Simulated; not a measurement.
Input file:

```
crystal:
  lattice:
    - [3.71, -0.01855, 0.0]
    - [-0.01855, 3.71, 0.0]
    - [0.0, 0.0, 3.71]
  atoms:
    - { symbol: Pt, position: [0.0, 0.0, 0.0] }
    - { symbol: Cu, position: [0.5, 0.5, 0.0] }
    - { symbol: Cu, position: [0.5, 0.0, 0.5] }
    - { symbol: Cu, position: [0.0, 0.5, 0.5] }
hamiltonian:
  xc: pbesol
  pseudopotentials: { kind: paw }
kpoints:
  mp_grid: { grid: [6, 6, 6] }
scf:
  occupations: { method: fermi_dirac, width: 0.05 }
output:
  forces: true
  stress: true
  eigenvalues: true
  write_density: true
  write_potential: true
  elf: true
  volumetric_format: npy
```

Command:

```sh
dft run input.yaml --threads 2 --pin off --max-ram 5632MiB --backend cpu --events-out ev --progress --plain --runs-dir out
```

Below, planes, directions and counts refer to the conventional cell (a = 5.22 Å, b = 5.27 Å, c = 3.71 Å, α = 90.00°, β = 90.00°, γ = 90.00°).

Space group Cmmm; computed pressure about −7 GPa in this cell.

Theory: Kohn-Sham DFT of a periodic cell, PBEsol, built-in PAW.

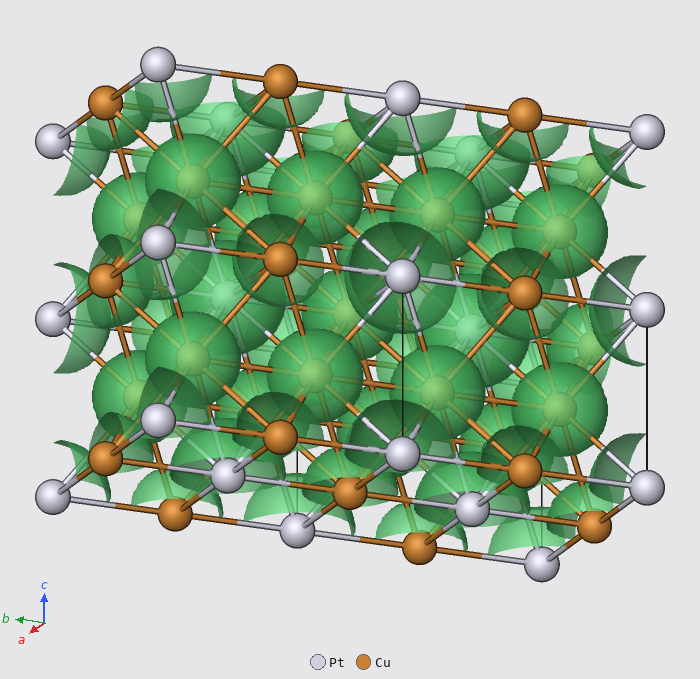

Cu$_{3}$Pt. Isosurface of the valence charge density (pseudo) at 0.5 e/Å³ (green), seen at an oblique angle. Sticks mark near contacts.

In a PAW calculation such maps are meaningful between the atoms, not at the nuclei.

How is the density connected at this value?

At this value the density breaks into separate islands; it holds about 85 % of the electrons treated as valence (semicore included). It bridges none of the near contacts. It is pinched off along the sampled Cu–Cu (2.61 Å) and Cu–Pt (2.61 Å) contacts. On the grid the lowest density along these lines, outside the cores, is 0.24 e/Å³ (Cu–Cu, 2.61 Å) and 0.35 e/Å³ (Cu–Pt, 2.61 Å).

Metal or insulator at this level of theory?

It has no gap at the Fermi level in this calculation.

Run time: the PBEsol single point behind this (4 atoms in its input) took 8.1 s of wall time on 2 threads of Intel Xeon at 2.5 GHz (Skylake/Cascade Lake), with a peak memory of 0.43 GiB. The host was shared, so the time is rough. The program was a development build.
